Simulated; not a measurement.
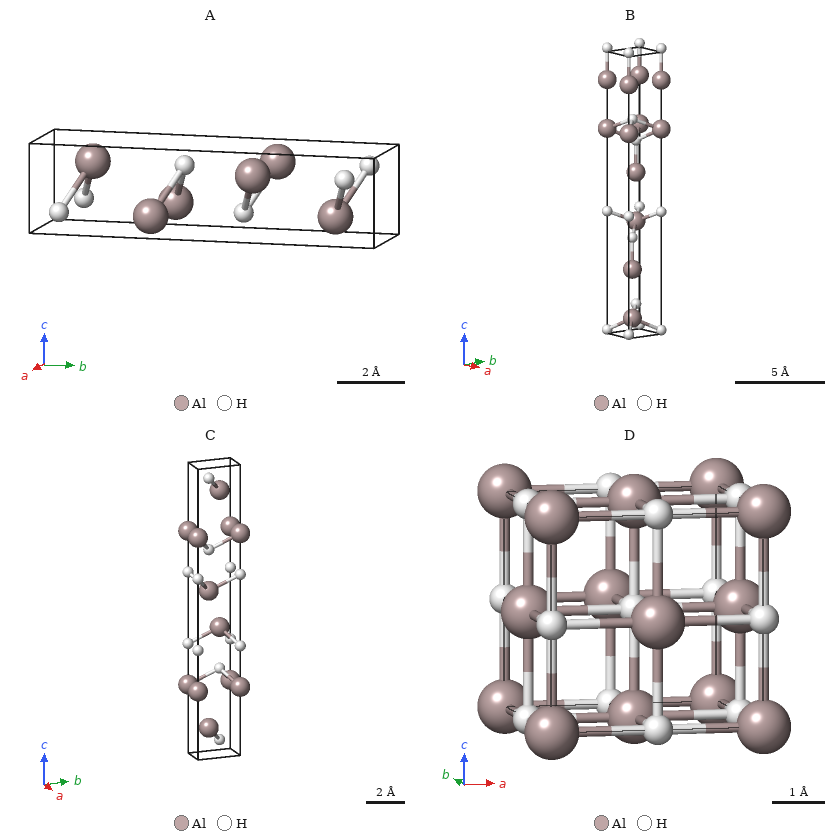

Four structures of AlH, each relaxed to rest (conventional cells in solid outline, small ones repeated, each panel with its own scale). Method: DFT PBE, scalar-relativistic, plane waves, PAW, without spin polarisation.

Question: Give the type and space group of each panel.

Answer: A: 8 atoms a cell on a base-centred orthorhombic lattice, Cmcm; B: 12 atoms a cell on a rhombohedral (trigonal R) lattice, R3m; C: 12 atoms a cell on a rhombohedral (trigonal R) lattice, R-3m; D: rock salt (NaCl type), Fm-3m.

Question: Rank them by energy, lowest first.

Answer: C, then B (+25 meV/atom), A (+58 meV/atom) and D (+111 meV/atom), energies at zero smearing.

Question: Collect the results in a table.

Answer:
| panel | structure | E − E(lowest) (meV/atom) | volume (Å³/atom) | gap (eV) |
| --- | --- | --- | --- | --- |
| C | R-3m | 0 | 10.1 | metal |
| B | R3m | 25 | 10.9 | metal |
| A | Cmcm | 58 | 10.2 | metal |
| D | Fm-3m | 111 | 9.5 | metal |

Some of these may be structure types tried for this composition rather than known phases, and the most stable form need not be among them. Gaps are taken on the k-mesh, the band path or extra points of each run.

Timing: 4 timed runs behind this (PBE cell relaxation; inputs of 2 to 4 atoms) took 3.2 s to 2.8 min of wall time each, on one thread of Arm Neoverse V1 or Arm Neoverse V2 (where recorded). Some hosts were shared, so the times are rough. The program was a development build.
